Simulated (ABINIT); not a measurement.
# BaBrF (P4/nmm) in ABINIT: band structure with PBEsol

Aim: the band structure of BaBrF with PBEsol.

Program: ABINIT 10.8.3 (patched build). These are calculated values, not measurements. Logs are shortened: lines on timing, memory, paths and dates and some standing lists are left out, and cuts for length are marked. The log counts tension as positive stress, the text compression.

### 1 The crystal as given

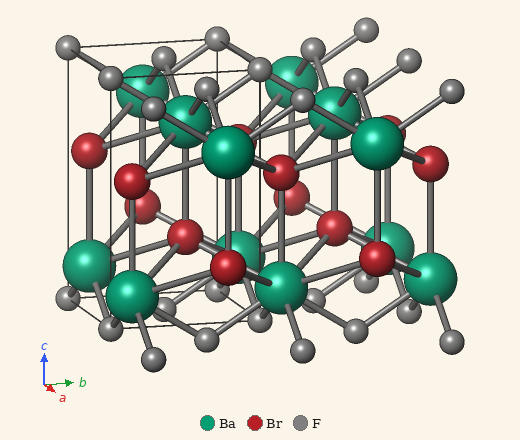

The structure, seen slightly off an axis (barium teal, bromine red, fluorine grey).

### 2 Band structure, PBEsol

run.abi

```
# Datasets: ground state, then fixed potential
ndtset 2

# Pseudopotentials
pp_dirpath "./"
pseudos "Ba.upf, Br.upf, F.upf"

# Structure
acell 3*1.0 Angstrom
rprim
     4.5080000000     0.0000000000     0.0000000000
     0.0000000000     4.5080000000     0.0000000000
     0.0000000000     0.0000000000     7.4410000000
ntypat 3
znucl 56 35 9
natom 6
typat 1 1 2 2 3 3
xred
     0.0000000000     0.5000000000     0.8089000000
     0.5000000000     0.0000000000     0.1911000000
     0.0000000000     0.5000000000     0.3503000000
     0.5000000000     0.0000000000     0.6497000000
     0.5000000000     0.5000000000     0.0000000000
     0.0000000000     0.0000000000     0.0000000000

# Plane-wave basis
ecut 1142.878222 eV

# Exchange and correlation
ixc -116133

# Bands and occupations
occopt 3
tsmear 0.05 eV

# SCF cycle
nstep 100

# Output
iomode 3
prtwf 0
prteig 0
prtebands 0
enunit 1
prtden1 1

# Dataset 1
kptopt1 1
ngkpt1 6 6 4
nshiftk1 1
shiftk1 0.0 0.0 0.0
nband1 29
tolvrs1 1.0e-10

# Dataset 2: bands along G-X-M-G-Z-R-A-Z
iscf2 -2
getden2 1
nband2 35
nbdbuf2 4
tolwfr2 1.0e-11
kptopt2 -7
ndivsm2 6
prteig2 1
kptbounds2
     0.0000000000     0.0000000000     0.0000000000
     0.0000000000     0.5000000000     0.0000000000
     0.5000000000     0.5000000000     0.0000000000
     0.0000000000     0.0000000000     0.0000000000
     0.0000000000     0.0000000000     0.5000000000
     0.0000000000     0.5000000000     0.5000000000
     0.5000000000     0.5000000000     0.5000000000
     0.0000000000     0.0000000000     0.5000000000
```

Potentials or basis: PseudoDojo NC SR PBEsol v0.4.1 standard.

Run with:

```bash
> mpirun --bind-to none -np 4 abinit run.abi > log 2>&1
```

run.abo:

```text
.Version 10.8.3 of ABINIT
 DATASET    1 : space group P4/n m m (#129); Bravais tP (primitive tetrag.)
================================================================================
 Values of the parameters that define the memory need for DATASET  1.
     intxc =       0    ionmov =       0      iscf =       7    lmnmax =       6
     lnmax =       6     mgfft =      90  mpssoang =       3    mqgrid =    4103
     natom =       6  nloc_mem =       1    nspden =       1   nspinor =       1
    nsppol =       1      nsym =      16    n1xccc =    2501    ntypat =       3
    occopt =       3   xclevel =       2
       mpw =       13302          nfft =      225000          nkpt =          30
================================================================================
================================================================================

 DATASET    2 : space group P4/n m m (#129); Bravais tP (primitive tetrag.)
================================================================================
 Values of the parameters that define the memory need for DATASET  2.
     intxc =       0    ionmov =       0      iscf =      -2    lmnmax =       6
     lnmax =       6     mgfft =      90  mpssoang =       3    mqgrid =    4103
     natom =       6  nloc_mem =       1    nspden =       1   nspinor =       1
    nsppol =       1      nsym =      16    n1xccc =    2501    ntypat =       3
    occopt =       3   xclevel =       2
       mpw =       13318          nfft =      225000          nkpt =          75
================================================================================
================================================================================

--------------------------------------------------------------------------------
------------- Echo of variables that govern the present computation ------------
--------------------------------------------------------------------------------
 -outvars: echo values of preprocessed input variables --------
            acell      1.8897261259E+00  1.8897261259E+00  1.8897261259E+00 Bohr
              amu      1.37327000E+02  7.99040000E+01  1.89984032E+01
             ecut      4.20000000E+01 Hartree
           enunit           1
           getden1          0
           getden2          1
             iscf1          7
             iscf2         -2
                       outvar_i_n : Printing only first  50 k-points.
              ixc     -116133
           jdtset        1    2
                       outvar_i_n : Printing only first  50 k-points.
           kptopt1          1
           kptopt2         -7
         kptrlatt        6    0    0      0    6    0      0    0    4
          kptrlen1     5.11133123E+01
          kptrlen2     3.00000000E+01
            natom           6
            nband1         29
            nband2         35
           nbdbuf1          0
           nbdbuf2          4
           ndtset           2
           ndivsm1          0
           ndivsm2          6
            ngfft          50      50      90
             nkpt1         30
             nkpt2         75
            nstep         100
             nsym          16
           ntypat           3
           occopt           3
        prtebands           0
           prteig1          0
           prteig2          1
            prtwf           0
            rprim      4.5080000000E+00  0.0000000000E+00  0.0000000000E+00
                       0.0000000000E+00  4.5080000000E+00  0.0000000000E+00
                       0.0000000000E+00  0.0000000000E+00  7.4410000000E+00
           shiftk1     0.00000000E+00  0.00000000E+00  0.00000000E+00
           shiftk2     5.00000000E-01  5.00000000E-01  5.00000000E-01
          spgroup         129
           tolvrs1     1.00000000E-10
           tolvrs2     0.00000000E+00
           tolwfr1     0.00000000E+00
           tolwfr2     1.00000000E-11
           tsmear      1.83746611E-03 Hartree
            typat      1  1  2  2  3  3
                       outvars : Printing only first  50 k-points.
           xangst      0.0000000000E+00  2.2540000000E+00  6.0190249000E+00
                       2.2540000000E+00  0.0000000000E+00  1.4219751000E+00
                       0.0000000000E+00  2.2540000000E+00  2.6065823000E+00
                       2.2540000000E+00  0.0000000000E+00  4.8344177000E+00
                       2.2540000000E+00  2.2540000000E+00  0.0000000000E+00
                       0.0000000000E+00  0.0000000000E+00  0.0000000000E+00
            xcart      0.0000000000E+00  4.2594426878E+00  1.1374308606E+01
                       4.2594426878E+00  0.0000000000E+00  2.6871434969E+00
[... 1137 lines left out ...]
  3.7171E-01  3.8731E-01  3.9684E-01  3.9689E-01  4.0655E-01

--- !ResultsGS
iteration_state: {dtset: 2, }
comment   : Summary of ground state results
lattice_vectors:
- [  8.5188854,   0.0000000,   0.0000000, ]
- [  0.0000000,   8.5188854,   0.0000000, ]
- [  0.0000000,   0.0000000,  14.0614521, ]
lattice_lengths: [   8.51889,    8.51889,   14.06145, ]
lattice_angles: [ 90.000,  90.000,  90.000, ] # degrees, (23, 13, 12)
lattice_volume:   1.0204594E+03
convergence: {deltae:  0.000E+00, res2:  0.000E+00, residm:  9.997E-12, diffor:  0.000E+00, }
etotal    :  -1.37253504E+02
entropy   :   0.00000000E+00
fermie    :   1.98443396E-01
cartesian_stress_tensor: null
pressure_GPa: null
xred      :
- [  0.0000E+00,   5.0000E-01,   8.0890E-01, Ba]
- [  5.0000E-01,   0.0000E+00,   1.9110E-01, Ba]
- [  0.0000E+00,   5.0000E-01,   3.5030E-01, Br]
- [  5.0000E-01,   0.0000E+00,   6.4970E-01, Br]
- [  5.0000E-01,   5.0000E-01,   0.0000E+00,  F]
- [  0.0000E+00,   0.0000E+00,   0.0000E+00,  F]
cartesian_forces: null
force_length_stats: {min: null, max: null, mean: null, }
...

 Integrated electronic density in atomic spheres:
 ------------------------------------------------
 Atom  Sphere_radius  Integrated_density
    1        2.00000          5.24710708
    2        2.00000          5.24710708
    3        2.00000          4.24346925
    4        2.00000          4.24346925
    5        2.00000          7.01891183
    6        2.00000          7.01891183
================================================================================

 ----iterations are completed or convergence reached----

 Mean square residual over all n,k,spin=   53.180E-13; max=  99.970E-13
 reduced coordinates (array xred) for    6 atoms
       0.000000000000      0.500000000000      0.808900000000
       0.500000000000      0.000000000000      0.191100000000
       0.000000000000      0.500000000000      0.350300000000
       0.500000000000      0.000000000000      0.649700000000
       0.500000000000      0.500000000000      0.000000000000
       0.000000000000      0.000000000000      0.000000000000

 cartesian coordinates (angstrom) at end:
    1      0.00000000000000     2.25400000000000     6.01902490000000
    2      2.25400000000000     0.00000000000000     1.42197510000000
    3      0.00000000000000     2.25400000000000     2.60658230000000
    4      2.25400000000000     0.00000000000000     4.83441770000000
    5      2.25400000000000     2.25400000000000     0.00000000000000
    6      0.00000000000000     0.00000000000000     0.00000000000000
 length scales=  1.889726125908  1.889726125908  1.889726125908 bohr
              =  1.000000000000  1.000000000000  1.000000000000 angstroms
 Eigenvalues (   eV  ) for nkpt=  75  k points:
 kpt#   1, nband= 35, wtk=  1.00000, kpt=  0.0000  0.0000  0.0000 (reduced coord)
 -22.55423  -22.38927  -18.25280  -18.23868  -10.25071   -9.87801   -7.78225   -7.78225
  -7.50873   -7.50181   -7.50181   -7.37396   -0.45287   -0.32374   -0.26119   -0.26119
   0.23152    0.23152    1.31590    1.75615    1.75615    2.51922    2.56732    2.56732
   7.31285    7.76658    8.56634    8.95368    8.96410    9.68427    9.97454   10.47968
  10.70766   10.72145   11.11085
 kpt#   2, nband= 35, wtk=  1.00000, kpt=  0.0000  0.0500  0.0000 (reduced coord)
 -22.55226  -22.38925  -18.25437  -18.24057  -10.25000   -9.88346   -7.77943   -7.77487
  -7.51081   -7.50230   -7.49968   -7.37886   -0.44995   -0.32135   -0.25888   -0.25872
   0.22585    0.23473    1.32663    1.74553    1.75392    2.51706    2.53348    2.55444
   7.35659    7.82347    8.57012    8.98201    8.98587    9.64974    9.90944   10.25412
  10.79205   10.93435   11.06169
 kpt#   3, nband= 35, wtk=  1.00000, kpt=  0.0000  0.1000  0.0000 (reduced coord)
 -22.54646  -22.38925  -18.25895  -18.24605  -10.24778   -9.89911   -7.77112   -7.75449
  -7.51603   -7.50385   -7.49418   -7.39248   -0.44131   -0.31409   -0.25208   -0.25130
   0.20928    0.24332    1.35667    1.71593    1.74792    2.44032    2.51010    2.51705
   7.48554    7.98497    8.58038    9.04001    9.06504    9.56682    9.77395    9.94372
[... 419 lines left out ...]
   8.07282    8.21474    8.83500    9.08908    9.29461    9.73406   10.18961   10.48776
  10.71681   10.71895   11.04084
 kpt#  74, nband= 35, wtk=  1.00000, kpt=  0.0357  0.0357  0.5000 (reduced coord)
 -22.54937  -22.39224  -18.25425  -18.24061  -10.28836   -9.86147   -7.76693   -7.76404
  -7.51839   -7.51726   -7.48142   -7.34352   -0.51752   -0.32453   -0.24856   -0.24310
   0.18354    0.19321    1.47564    1.75824    1.84671    2.07720    2.48574    2.49939
   7.96256    8.11227    8.78542    9.11014    9.30256    9.71352   10.13342   10.52330
  10.77854   10.85725   10.94438
 kpt#  75, nband= 35, wtk=  1.00000, kpt=  0.0000  0.0000  0.5000 (reduced coord)
 -22.55135  -22.39231  -18.25262  -18.23868  -10.28844   -9.85667   -7.77056   -7.77056
  -7.51476   -7.51476   -7.48734   -7.33854   -0.52706   -0.32662   -0.24700   -0.24700
   0.18850    0.18850    1.48338    1.85788    1.85788    1.98111    2.50476    2.50476
   7.92529    8.07768    8.76633    9.11180    9.31792    9.70665   10.11483   10.53928
  10.79870   10.79986   11.06268

== END DATASET(S) ==============================================================
================================================================================

 -outvars: echo values of variables after computation  --------
            acell      1.8897261259E+00  1.8897261259E+00  1.8897261259E+00 Bohr
           etotal1    -1.3725350378E+02
            fcart1    -0.0000000000E+00 -0.0000000000E+00  6.4392619343E-04
                      -0.0000000000E+00 -0.0000000000E+00 -6.4392619343E-04
                      -0.0000000000E+00 -0.0000000000E+00  1.5381301982E-04
                      -0.0000000000E+00 -0.0000000000E+00 -1.5381301982E-04
                      -0.0000000000E+00 -0.0000000000E+00  9.3501593274E-32
                      -0.0000000000E+00 -0.0000000000E+00 -1.8700318655E-32
            rprim      4.5080000000E+00  0.0000000000E+00  0.0000000000E+00
                       0.0000000000E+00  4.5080000000E+00  0.0000000000E+00
                       0.0000000000E+00  0.0000000000E+00  7.4410000000E+00
           strten1     3.4584262309E-05  3.4584262309E-05  2.9756214597E-05
                       0.0000000000E+00  0.0000000000E+00  0.0000000000E+00
           xangst      0.0000000000E+00  2.2540000000E+00  6.0190249000E+00
                       2.2540000000E+00  0.0000000000E+00  1.4219751000E+00
                       0.0000000000E+00  2.2540000000E+00  2.6065823000E+00
                       2.2540000000E+00  0.0000000000E+00  4.8344177000E+00
                       2.2540000000E+00  2.2540000000E+00  0.0000000000E+00
                       0.0000000000E+00  0.0000000000E+00  0.0000000000E+00
             xred      0.0000000000E+00  5.0000000000E-01  8.0890000000E-01
                       5.0000000000E-01  0.0000000000E+00  1.9110000000E-01
                       0.0000000000E+00  5.0000000000E-01  3.5030000000E-01
                       5.0000000000E-01  0.0000000000E+00  6.4970000000E-01
                       5.0000000000E-01  5.0000000000E-01  0.0000000000E+00
                       0.0000000000E+00  0.0000000000E+00  0.0000000000E+00
 Calculation completed.
```

It took 5.6 min on 4 MPI ranks of Intel Xeon 6975P-C (Granite Rapids), shared host; peak memory 0.92 GiB.

What came out:

- Free energy: -3734.8581 eV
- Pressure: -1.0 GPa
- Largest force: 0.033 eV/Å
- Band gap on the k mesh: 4.75 eV, direct
- Band gap along the path: 4.75 eV, direct
- Valence electrons inside the program's atomic spheres: Ba 5.25; Br 4.24; F 7.02

Forces in eV/Å, atoms in the order of the input:
```
Ba   0.000  0.000  0.033
Ba   0.000  0.000 -0.033
Br   0.000  0.000  0.008
Br   0.000  0.000 -0.008
F    0.000  0.000  0.000
F    0.000  0.000  0.000
```

Levels at the corners of the path, in eV from the valence-band top:
| point | band 20 | band 21 | band 22 | band 23 | band 24 | band 25 | band 26 | band 27 | band 28 | band 29 |
| --- | --- | --- | --- | --- | --- | --- | --- | --- | --- | --- |
| Γ | -0.81 | -0.81 | -0.05 | 0.00 | 0.00 | 4.75 | 5.20 | 6.00 | 6.39 | 6.40 |
| X | -1.19 | -0.69 | -0.69 | -0.33 | -0.33 | 5.79 | 5.79 | 6.29 | 6.29 | 6.99 |
| M | -1.51 | -0.68 | -0.68 | -0.33 | -0.33 | 6.17 | 6.17 | 6.75 | 6.75 | 8.11 |
| Γ | -0.81 | -0.81 | -0.05 | 0.00 | 0.00 | 4.75 | 5.20 | 6.00 | 6.39 | 6.40 |
| Z | -0.71 | -0.71 | -0.59 | -0.06 | -0.06 | 5.36 | 5.51 | 6.20 | 6.54 | 6.75 |
| R | -1.32 | -0.65 | -0.65 | -0.30 | -0.30 | 6.03 | 6.03 | 7.06 | 7.06 | 7.29 |
| A | -1.53 | -0.62 | -0.62 | -0.32 | -0.32 | 6.84 | 6.84 | 7.05 | 7.05 | 8.03 |
| Z | -0.71 | -0.71 | -0.59 | -0.06 | -0.06 | 5.36 | 5.51 | 6.20 | 6.54 | 6.75 |

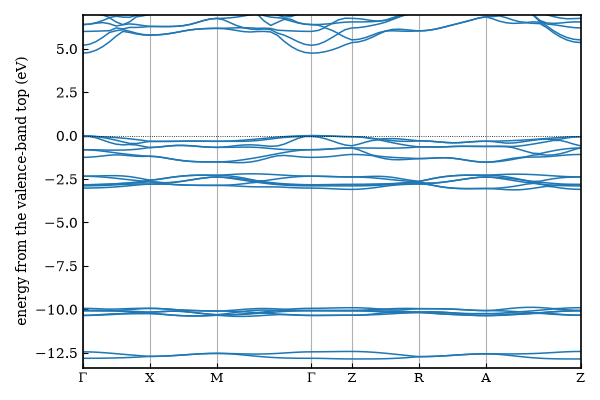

Bands along the path. Deeper bands lie below the picture.

Caveat: this set's barium file shifts pressures by 1 GPa against other sets; this release of the barium file is off; spin-orbit coupling is left out, which moves the levels of the heavy elements.
